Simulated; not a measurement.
```yaml
crystal:
  lattice:
    - [11.00922, 0.00000, 0.00000]
    - [-5.50461, 9.53427, 0.00000]
    - [0.00000, 0.00000, 24.15239]
  atoms:
    - { symbol: S, position: [0.11111, 0.22222, 0.33123] }
    - { symbol: S, position: [0.11111, 0.55556, 0.33123] }
    - { symbol: S, position: [0.11111, 0.88889, 0.33123] }
    - { symbol: S, position: [0.44444, 0.22222, 0.33123] }
    - { symbol: S, position: [0.44444, 0.55556, 0.33123] }
    - { symbol: S, position: [0.44444, 0.88889, 0.33123] }
    - { symbol: S, position: [0.77778, 0.22222, 0.33123] }
    - { symbol: S, position: [0.77778, 0.55556, 0.33123] }
    - { symbol: S, position: [0.77778, 0.88889, 0.33123] }
    - { symbol: Sn, position: [0.00005, 0.99985, 0.39263] }
    - { symbol: Sn, position: [0.00039, 0.33327, 0.39231] }
    - { symbol: Sn, position: [0.00023, 0.66713, 0.39256] }
    - { symbol: Sn, position: [0.33316, 0.99986, 0.39265] }
    - { symbol: Sn, position: [0.33326, 0.33317, 0.39246] }
    - { symbol: Sn, position: [0.33363, 0.66704, 0.39264] }
    - { symbol: Sn, position: [0.66643, 0.99954, 0.39276] }
    - { symbol: Sn, position: [0.66621, 0.33326, 0.39232] }
    - { symbol: Sn, position: [0.66675, 0.66703, 0.39264] }
    - { symbol: S, position: [0.22244, 0.11153, 0.45408] }
    - { symbol: S, position: [0.22209, 0.44436, 0.45402] }
    - { symbol: S, position: [0.22219, 0.77755, 0.45413] }
    - { symbol: S, position: [0.55427, 0.11097, 0.45371] }
    - { symbol: S, position: [0.55561, 0.44435, 0.45403] }
    - { symbol: S, position: [0.55562, 0.77789, 0.45414] }
    - { symbol: S, position: [0.89008, 0.11094, 0.45367] }
    - { symbol: S, position: [0.88954, 0.44575, 0.45365] }
    - { symbol: S, position: [0.88870, 0.77755, 0.45413] }
    - { symbol: C, position: [0.70117, 0.31481, 0.58808] }
    - { symbol: S, position: [0.77416, 0.21339, 0.55853] }
    - { symbol: C, position: [0.94926, 0.31424, 0.58749] }
    - { symbol: O, position: [0.70403, 0.07301, 0.58622] }
    - { symbol: H, position: [0.59139, 0.26359, 0.57478] }
    - { symbol: H, position: [0.75839, 0.42215, 0.57185] }
    - { symbol: H, position: [0.70814, 0.31300, 0.63334] }
    - { symbol: H, position: [0.94159, 0.31303, 0.63278] }
    - { symbol: H, position: [0.00693, 0.26226, 0.57398] }
    - { symbol: H, position: [0.99958, 0.42139, 0.57106] }
```

Theory: DFT PBE+D3(BJ), scalar-relativistic, plane waves, PAW.

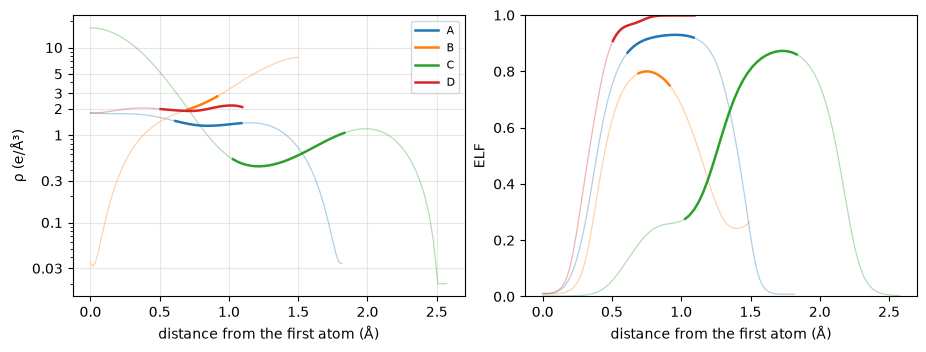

Sn$_{9}$H$_{6}$C$_{2}$S$_{19}$O (slab). Valence electron density and ELF along straight lines between neighbouring atoms. Thin, pale parts lie inside the atomic spheres.

In a PAW calculation such maps are meaningful between the atoms, not at the nuclei.

### Which curve belongs to which contact (C–H, C–S, Sn–S and S–O)? The first atom named is at distance zero.

Curve A: C–S (1.82 Å): ρ is about 1.3 e/Å³ halfway; the ELF peaks at about 0.95 between the atoms, as expected for a covalent bond. Curve B: S–O (1.50 Å): the density is about 2.1 e/Å³ at the midpoint; the ELF peaks at about 0.80 between the atoms; a polar covalent bond. Curve C: Sn–S (2.57 Å): the density is about 0.45 e/Å³ at the midpoint; the ELF peaks at about 0.85 in the valence shell of S, 0.8 Å from its nucleus, and is about 0.55 at the midpoint. Curve D: C–H (1.10 Å): the density is about 2 e/Å³ at the midpoint; the ELF climbs to about 1 towards the hydrogen, as it does in any bond to H; a covalent bond by its length.

Cost: the PBE+D3(BJ) relaxation behind this (37 atoms in its input) took 11 min on 4 threads of AMD EPYC 9R45 (Zen 5), with a peak memory of 7.8 GiB. Launch command: `dft run input.yaml --threads 4 --pin off --max-ram 12288MiB --backend cpu --events-out ev --progress --plain --runs-dir out`. The host was shared, and the program was a development build.
